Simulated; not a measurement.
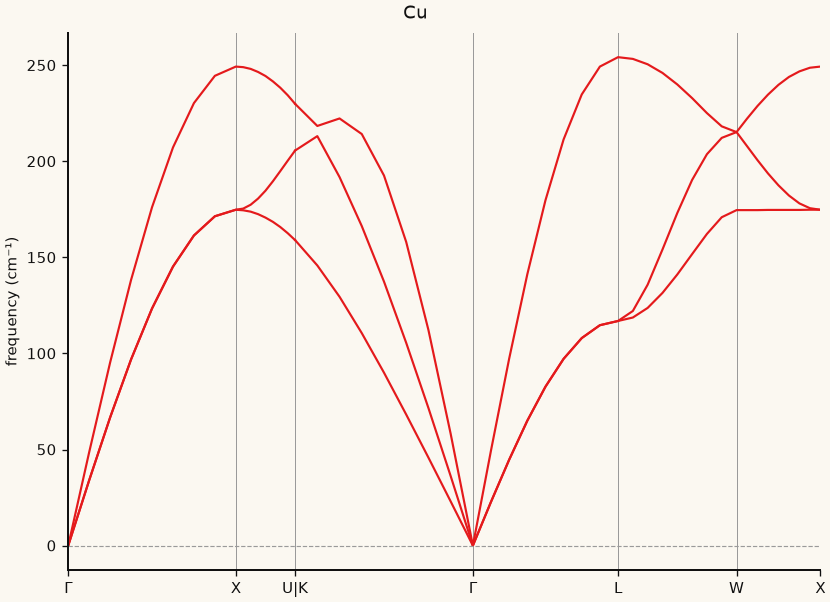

Plotted: phonon dispersion along Γ–X–U|K–Γ–L–W–X for Cu, space group Fm-3m (No. 225). Imaginary frequencies are drawn as negative.

The given structure:
```
Cu
1.0
     0.00000    1.80298    1.80298
     1.80298    0.00000    1.80298
     1.80298    1.80298    0.00000
Cu
1
Direct
  0.00000 0.00000 0.00000
```

Method: harmonic phonon frequencies at points of high symmetry, interpolated from the force constants of a q mesh with the long-range term in polar insulators, imaginary frequencies are negative; plane waves with PAW datasets, Γ-centred k mesh. Level: PBE, no spin polarisation.

wave cutoff 420 eV; k mesh 20×20×20; occupations Fermi–Dirac; smearing width 0.15 eV; volume relative to the relaxed cell 0.98; phonon method linear response; q mesh 2×2×2.

This calculation gives: highest frequency on the path 254.2 cm⁻¹ and lowest frequency at U 159.0 cm⁻¹.

Now the cell is expanded by 4.1 % in volume, to 12.20 Å³/atom. What happens?

The highest frequency on the path falls from 254.2 to 231.1 cm⁻¹ (−9.1 %) and the lowest frequency at U falls from 159.0 to 147.5 cm⁻¹ (−7.2 %). The shift of the highest frequency on the path amounts to a Grüneisen parameter of 2.38.

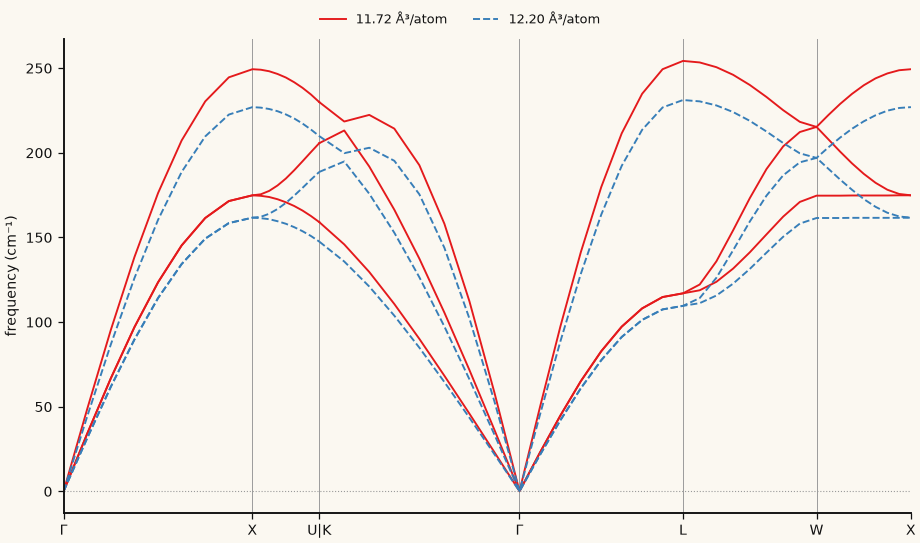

The two results together.

For both, limits of the calculation: metal sensitive to the k mesh.

Of two timed runs behind this (PBE phonon), the shorter took 60 s of wall time and the longer 64 s, on one thread of AMD EPYC 7R13 (Zen 3). Launch command: `dft run input.yaml --threads 1 --pin off --max-ram 3072MiB --backend cpu --events-out ev --progress --plain --runs-dir out`. The hosts were shared, and the program was a development build.
